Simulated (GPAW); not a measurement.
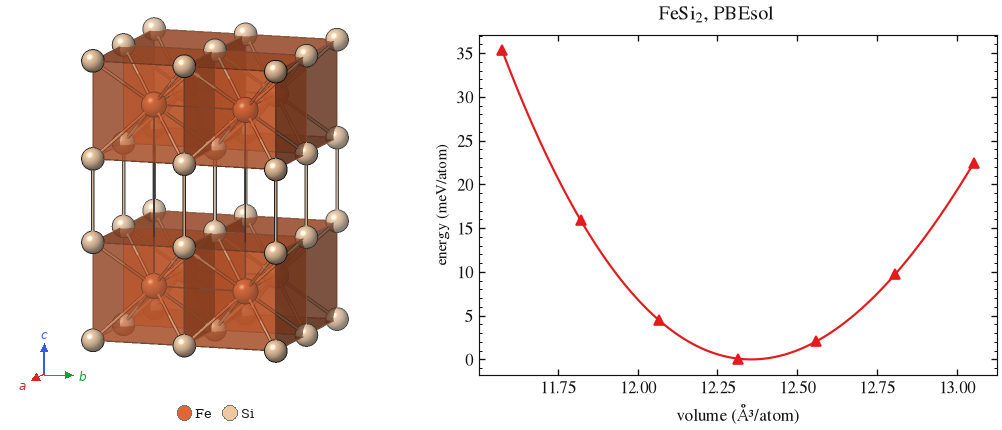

The figure shows the energy against volume for FeSi₂, space group P4/mmm (No. 123). The conventional cell is drawn beside the plot.

Structure:
```
Fe Si
1.0
     2.68400    0.00000    0.00000
     0.00000    2.68400    0.00000
     0.00000    0.00000    5.12800
Fe Si
1 2
Cartesian
  0.0000 0.0000 0.0000
  1.3420 1.3420 3.7434
  1.3420 1.3420 1.3846
```

Method: PAW DFT in plane waves, on a grid or in atomic orbitals, collinear spins; energies at scaled volumes of the given cell, shape and fractions fixed, counted from the fit's minimum, third-order Birch-Murnaghan fit (GPAW 26.7.0). Level: PBEsol, collinear spin.

k mesh 10×10×5; occupations Fermi–Dirac; smearing width 0.05 eV; potentials PAW data sets made by gpaw setup for the functional; wave cutoff 600 eV; program settings basis pw.

From this curve and the settings, what does the calculation give for the pressure and cell moment at the same points?

The pressure falls from 15.30 GPa at volume 11.57 Å³/atom to −9.81 GPa at 13.05 Å³/atom, and changes sign near 12.35 Å³/atom. The cell moment rises from 0.00 μB at volume 11.57 Å³/atom to 0.08 μB at 13.05 Å³/atom.

```csv
volume (Å³/atom),pressure (GPa),cell moment (μB)
11.57,15.30,0.00
11.82,9.87,0.00
12.07,5.00,0.00
12.31,0.63,0.00
12.56,-3.29,0.00
12.81,-6.76,0.04
13.05,-9.81,0.08
```

Limits of the calculation: the atomic fractions, and in a volume scan the shape, are frozen while scaling, which makes layered, chain and framework solids too stiff.

Time and hardware: the PBEsol equation of state behind this (3 atoms in its input) took 1.9 min on 4 MPI ranks of Intel Xeon Platinum 8488C (Sapphire Rapids). The host was shared with other jobs, which can slow a run.
